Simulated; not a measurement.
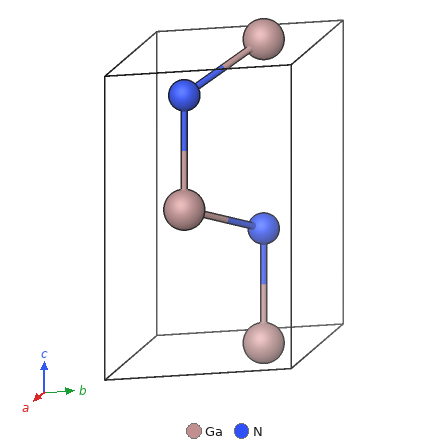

System: GaN, space group P6_3mc (No. 186). The picture shows the cell.

The given structure:
```
CELL_PARAMETERS angstrom
3.21843 0.00000 0.00000
-1.60921 2.78724 0.00000
0.00000 0.00000 5.24303
ATOMIC_POSITIONS crystal
Ga 0.33333 0.66667 0.99913
Ga 0.66667 0.33333 0.49913
N 0.33333 0.66667 0.37587
N 0.66667 0.33333 0.87587
```

How it was computed, with an electronic-structure code: homogeneous strain of a crystal along one Voigt pattern with engineering shear, fractional coordinates fixed, by plane-wave density functional theory with PAW datasets, free energies less that of the undisturbed cell; scalar-relativistic. Level: PBE, no spin polarisation.

| setting | value |
| --- | --- |
| wave cutoff | 420 eV |
| k mesh | 12×12×6 |
| occupations | Gaussian |
| smearing width | 0.05 eV |
| k shift | (0, 0, 0) (mesh steps) |
| start | relaxed |
| strain pattern | (1, 0, 0, 0, 0, 0) (xx yy zz yz xz xy with engineering shear) |

What does the calculation give for the energy change and tensile stress summed over the strain pattern against strain? The strain takes the values −0.0600, −0.0450, −0.0300, −0.0150, 0.0000, 0.0150, 0.0300, 0.0450, 0.0525, 0.0600.

The energy rises on both sides of the starting structure, which is therefore the lowest of these points. The energy change is 57.62 meV/atom at strain −0.0600 and 42.45 meV/atom at 0.0600; the lowest computed point is at strain 0.0000 (0.00 meV/atom). The tensile stress summed over the strain pattern rises from −28.2 GPa at strain −0.0600 to 17.8 GPa at 0.0600, and changes sign near 0.000. The slope of stress against strain at the start, which at zero pressure is the clamped-ion constant C11, is 374 GPa.

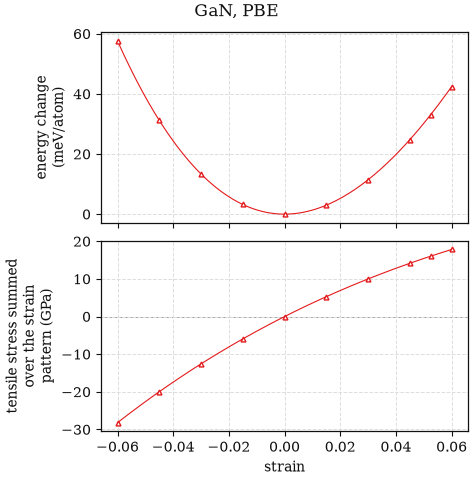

Timing: 10 of the runs behind this (PBE single point; inputs of 4 atoms) took 2.7 to 7.8 s of wall time each (median 7.2 s), on 1 to 2 threads of Arm Neoverse V2 or Intel Xeon 6975P-C (Granite Rapids). Launch command of the longest: `dft run input.yaml --threads 1 --pin off --max-ram 2560MiB --backend cpu --events-out ev --progress --plain --runs-dir out`. The hosts were shared with other jobs. The program was a development build.
